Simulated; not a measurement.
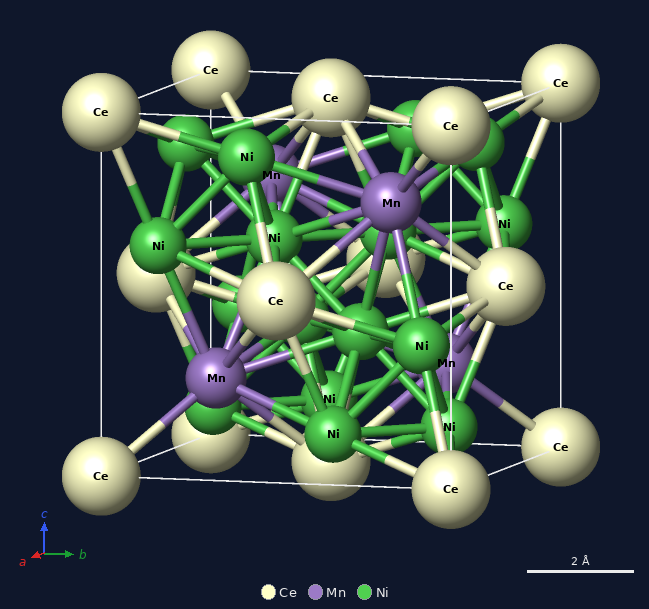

This ball-and-stick model is shown slightly off an axis. The wireframe shows the conventional unit cell.

The composition is CeMnNi4.

Describe the environment of the Ni atoms.

Answer. Each Ni has six Ni, three Ce and three Mn (about 2.5 Å to Ni, 2.9 Å to Ce, 2.9 Å to Mn).

Is the bonded network molecular, chain-like, layered or three-dimensional?

Answer. The bonds build a three-dimensional framework.

It derives from a structure listed in the Materials Project. Earlier steps of the study, as a rule a relaxation of our own, may have changed the cell and positions, so they can lie some per cent off the listed ones. It was run through an electronic-structure code as a DFT input.

Timing: the PBE single point behind this (6 atoms in its input) took 23 s of wall time on 4 threads of Arm Neoverse V2, with a peak memory of 0.63 GiB. The host was shared, and the program was a development build.
